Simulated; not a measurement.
A series of calculations on Sb

Part 1: Relaxation

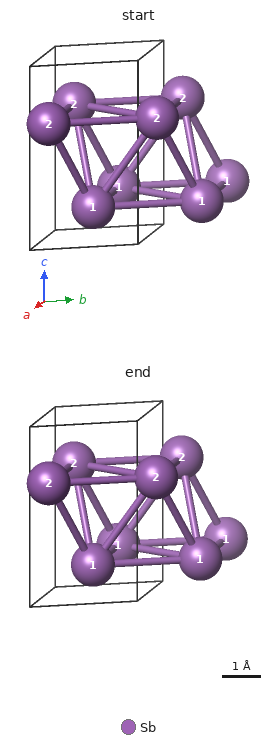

The structure of solid Sb (set up in P6_3/mmc) before (top) and after (bottom) a relaxation, at one scale.

The picture is a ball-and-stick view of the cell of the calculation, repeated 2 × 2 × 1 with one cell outlined, seen slightly off an axis.

Case: relaxed at 50 GPa.

Method: DFT PBEsol, scalar-relativistic, plane waves, PAW. Settings: plane-wave cutoff 420 eV; k-point mesh 18 × 18 × 8; occupations gaussian; smearing width 0.1 eV; target pressure 50 GPa; no spin polarisation; cell and atoms relaxed; force threshold 0.008 eV/Å; at most 50 steps.

> Describe what moved and what it gained.

Over 3 accepted moves (5 points after the start) the energy rises by 0.404 eV per cell of the calculation. With the target pressure of 50 GPa, the enthalpy E + pV changes by −45.2 meV per cell of the calculation. All forces vanish by symmetry, so only the cell relaxes. The pressure goes from 40.79 to 50.02 GPa. The line search rejected the trial step at point 1 of the run, counted from 0. The SCF was repeated once at an unchanged geometry on a basis and grid sized afresh for the cell, which shifted the energy by 0.7 meV per cell of the calculation at most. The atoms keep their places relative to the cell (all moves are under 0.005 Å). Cell: a = b 3.003 → 2.976 Å (−0.9 %), c 4.952 → 4.855 Å (−2.0 %). Volume −3.7 %. Near-neighbour distances that change, for instance: Sb1–Sb2 3.023 → 2.974 Å, Sb1–Sb1 3.003 → 2.976 Å. The space group stays P6_3/mmc (No. 194).

Part 2: Relaxation

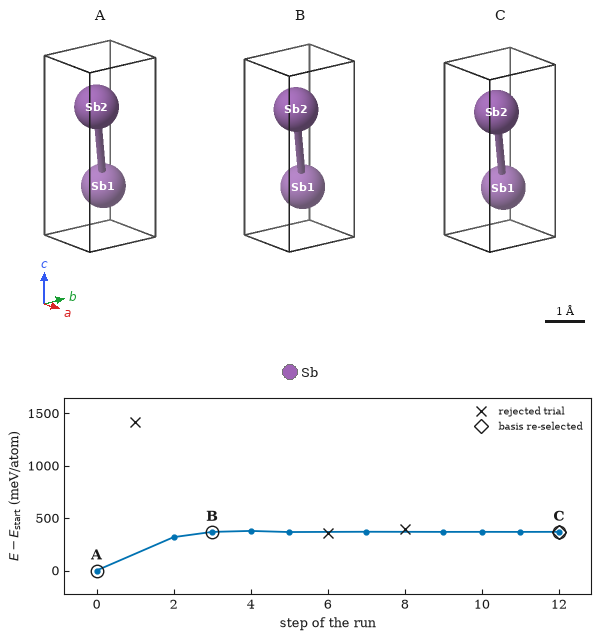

Frames of a relaxation of a crystal of Sb (set up in P6_3/mmc), marked on the history of the run. Style: ball-and-stick. Shown: the cell of the calculation, slightly off an axis.

Case: relaxed at 90 GPa.

These are results of an electronic-structure code, DFT PBEsol, scalar-relativistic, plane waves, PAW, not measurements.

Input
```yaml
crystal:
  lattice:
    - [2.8975957777, 0.0, 0.0]
    - [-1.4487978889, 2.5093915533, 0.0]
    - [0.0, 0.0, 4.7277273494]
  atoms:
    - { symbol: Sb, position: [0.3333333333, 0.6666666667, 0.25] }
    - { symbol: Sb, position: [0.6666666667, 0.3333333333, 0.75] }
basis:
  ecutwfc: 420
kpoints:
  mp_grid: { grid: [18, 18, 10] }
hamiltonian:
  xc: pbesol
scf:
  occupations: { method: gaussian, width: 0.1 }
output:
  forces: true
  stress: true
  eigenvalues: true
relax:
  adjacent_minimum: "off"
  f_tol: 0.008
  max_steps: 50
  cell: { stress_tol: 0.08, p_target: 90.0 }
```

Run as
```bash
dft run input.yaml --threads 1 --pin off --max-ram 1331MiB --backend cpu --events-out ev --progress --plain --runs-dir out
```

What happens along the run?

Answer. No atom moves by more than 0.005 Å relative to the cell. Cell: a = b 2.898 → 2.893 Å (−0.1 %), c 4.728 → 4.541 Å (−3.9 %). Volume −4.2 %. Near-neighbour distances that change, for instance: Sb1–Sb2 2.896 → 2.819 Å, Sb1–Sb1 2.898 → 2.893 Å. The space group stays P6_3/mmc (No. 194). After 8 accepted moves (12 points after the start) the energy has risen by 369 meV per atom. With the target pressure of 90 GPa, the enthalpy E + pV changes by −38.7 meV per atom. All forces vanish by symmetry, so only the cell relaxes. Pressure: 74.30 GPa at the start and 90.01 GPa at the end. The line search rejected the trial steps at points 1, 6, 8 of the run, counted from 0. The SCF was repeated once at an unchanged geometry on a basis and grid sized afresh for the cell, which shifted the energy by 0.5 meV per atom at most. Energy changes below include the shifts from bases selected anew. From step 0 to 3: volume −4.2 %, energy +368 meV per atom. From step 3 to 12: energy +0.5 meV per atom.

```
step  E − E(0), meV/atom  pressure, GPa  volume, Å³/atom                      note
   0                0.00          74.30           17.188                          
   1             1421.00         136.25           14.955                  rejected
   2              318.20          88.13           16.557                          
   3              368.36          90.27           16.466                          
   4              377.64          90.51           16.447                          
   5              367.02          89.98           16.466                          
   6              361.99          89.38           16.542                  rejected
   7              369.70          90.08           16.460                          
   8              399.97          91.34           16.419                  rejected
   9              368.46          89.99           16.462                          
  10              368.72          90.01           16.462                          
  11              368.34          89.99           16.463                          
  12              368.82          90.01           16.463  same geometry, new basis
```

Part 3: A change

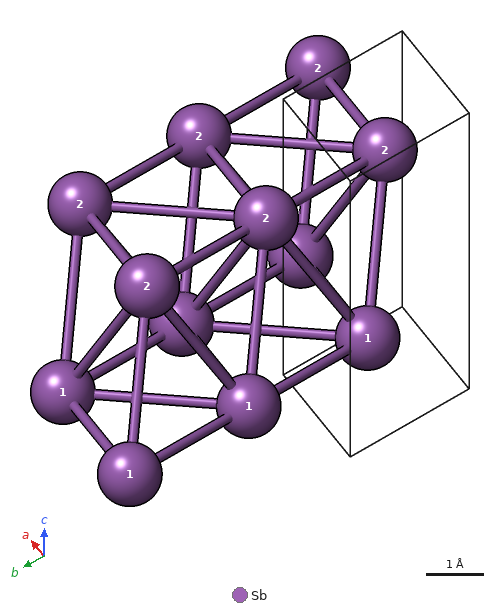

The starting point is crystalline Sb (set up in P6_3/mmc). Style: ball-and-stick. Shown: the cell of the calculation, repeated 2 × 3 × 1 with one cell outlined, from a free direction.

Computed with DFT PBEsol, scalar-relativistic, plane waves, PAW. (plane-wave cutoff 420 eV; occupations gaussian; smearing width 0.1 eV; no spin polarisation) The k-mesh is chosen for each cell (15×15×8, 18×18×10).

Now this is done to it. The crystal is put under a hydrostatic pressure of 90 GPa. Cell and atoms are relaxed at that pressure.

Input file:

The input is the one shown above.

Q: What does the calculation give for the changed structure?

A: The volume changes by −37.1 %, with a = b 3.315 → 2.893 Å (−12.7 %), c 5.496 → 4.541 Å (−17.4 %). The atoms keep their places relative to the cell (all moves are under 0.005 Å). Some distances before and after: Sb–Sb 3.349 → 2.819 Å, Sb–Sb 3.315 → 2.893 Å. The space group stays P6_3/mmc (No. 194). Energy change: +1771 meV per atom. (The two runs use different k-meshes.) Pressure: 0.0 GPa before, 90.0 GPa after.

Drawn alike, the variant:

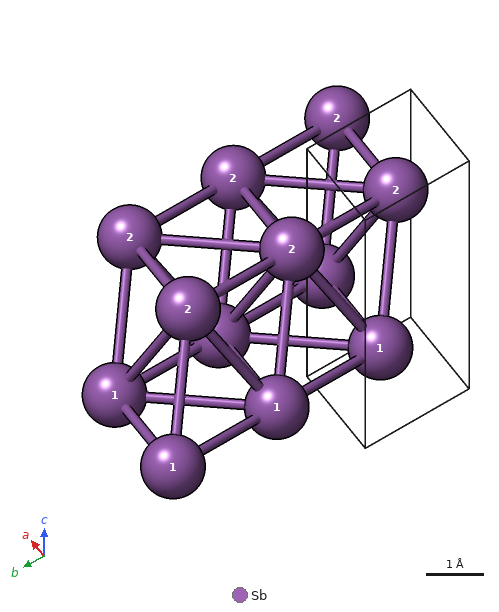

Time and hardware: 3 of the runs behind this (inputs of 2 atoms) took 21 s to 2.8 min of wall time each, on one thread of Arm Neoverse V2 (where recorded). For example: PBEsol cell relaxation, 21 s. Some hosts were shared, so the times are rough. The program was a development build.
